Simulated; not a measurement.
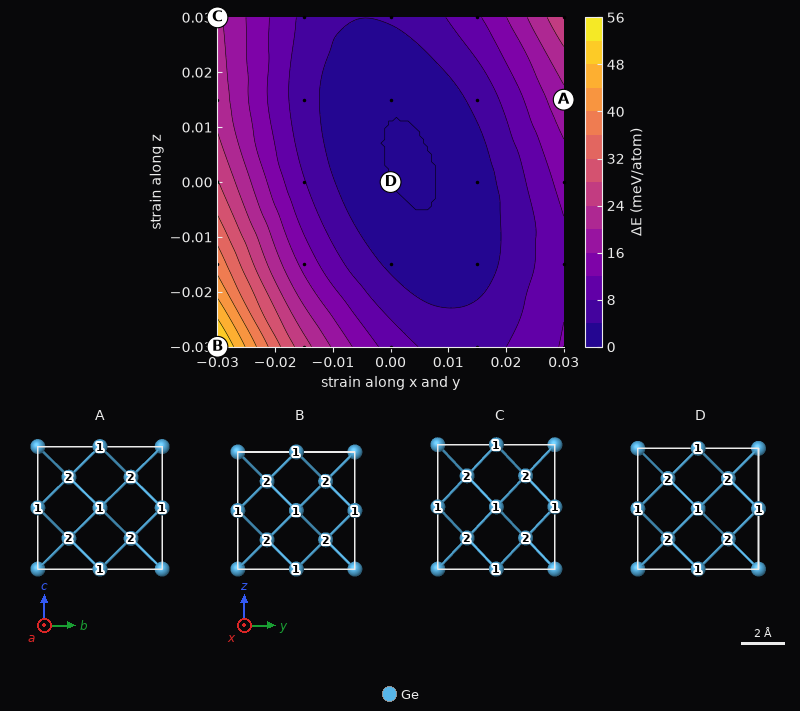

A scan of crystalline Ge (Fd-3m): the cell is strained equally along x and y and separately along z, with the atoms kept at their fractional coordinates. x, y and z are the Cartesian axes of the input. The map is interpolated between the computed points (dots). The lettered frames are marked on it. The picture is a ball-and-stick view of the conventional cell (4 times the calculation's cell), seen along the a axis. Lengths and directions refer to the drawn axes.

The calculation used an electronic-structure code, DFT PBEsol, scalar-relativistic, plane waves, PAW. Settings: plane-wave cutoff 420 eV; k-point mesh 14 × 14 × 14; occupations gaussian; smearing width 0.15 eV; no spin polarisation. Energies (free energies at the smearing named) are counted from the cell as listed in its source, which wasn't relaxed.

Describe the energy landscape.

Answer. In pairs of (strain along x and y; strain along z): the lowest computed point lies at (0.000, 0.000) (0.0 meV/atom), the highest at (−0.030, −0.030) (53.5 meV/atom). The valley is tilted: raising the in-plane strain is made harder by raising the strain along z. Over the ranges scanned the energy rises more along the first axis, the in-plane strain. The pressure runs from −4.4 GPa at (0.030, 0.030) to 8.7 GPa at (−0.030, −0.030). The frames lie at A (0.030, 0.015): 18.8 meV/atom, B (−0.030, −0.030): 53.5 meV/atom, C (−0.030, 0.030): 20.8 meV/atom, D (0.000, 0.000): 0.0 meV/atom.

Run times: 25 of the runs behind this (PBEsol single point; inputs of 2 atoms) took 3.1 to 16 s of wall time each (median 10 s), on one thread of Intel Xeon at 2.7 GHz. Launch command: `dft run input.yaml --threads 1 --pin off --max-ram 2560MiB --backend cpu --events-out ev --progress --plain --runs-dir out`. The hosts were shared, so the times are rough. The program was a development build.
